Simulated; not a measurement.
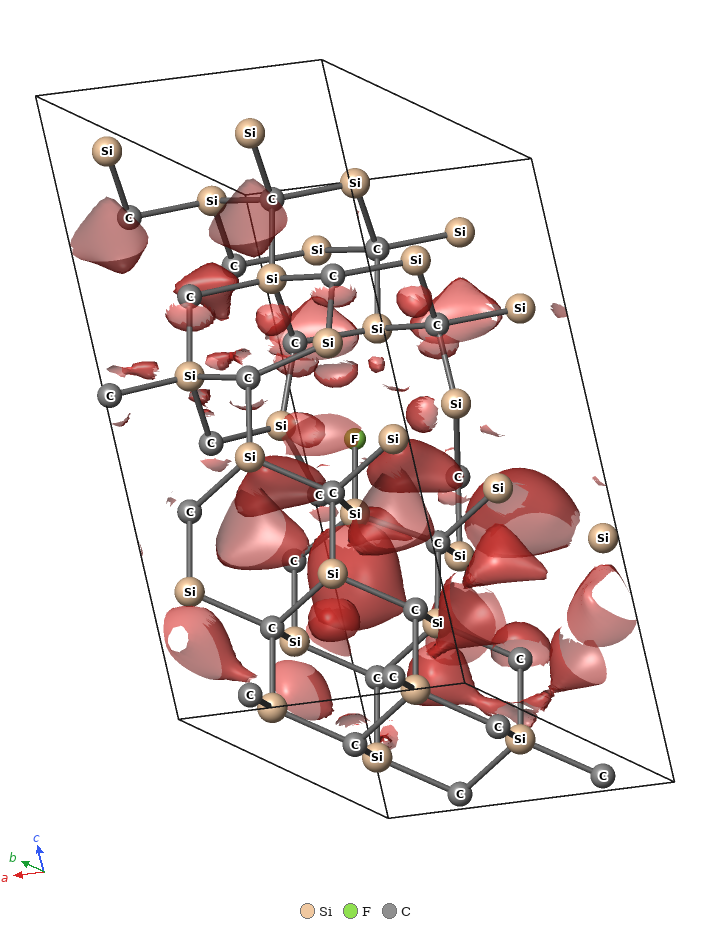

F on a carbon site in SiC (48-site supercell, charge +1 at the neutral defect's positions). Change of density from the neutral defect, for each electron removed, positive where density is lost: red surfaces at +0.005, none at −0.005 1/Å³, in the supercell (defect at the centre) seen at an oblique angle (the regions close to the nuclei are left out). Cores are masked to 0.8 Å (Si), 0.6 Å (F) and 0.6 Å (C).

Host space group Cmc2_1; k mesh 2×2×2, Gaussian smearing of 0.05 eV; spin-polarised; the charge is compensated by a uniform background, with no correction for the cell's size. The F atom has relaxed 0.4 Å away from where it was put; distances are from its end position. Periodic copies of the defect are only 6.2 Å apart, so its states may overlap. The defect started at one place with small seeded moments; other sites and spin states weren't tried.

Computed with DFT PBE, scalar-relativistic, plane waves, PAW.

Core electrons are frozen (PAW), so the fields are smoothed inside the atomic spheres.

> Where does the charge come from or go?

The map is the change of the whole density, so it holds the host's screening as well as the carrier: about 10 % of it stands above the even share that like atoms far from the site hold, and under 10 % lies on the five atoms within 2.5 Å of the site, out of 48.
Shares are sums over atomic cells sized by the Bader volumes.
The moment goes from 0.4 to 0.0 μB; a value that isn't whole means levels partly filled under the smearing.
The neutral cell has no gap at its Fermi level: its highest electrons sit in a partly filled band, so moments needn't be whole; PBE's narrow gaps, its spreading of carriers and the small cell can add to this.

Run times: 3.7 min (charged defect), 5 s (perfect supercell) and 4.2 min (neutral defect), on 4 threads of Arm Neoverse V1, on a shared host.
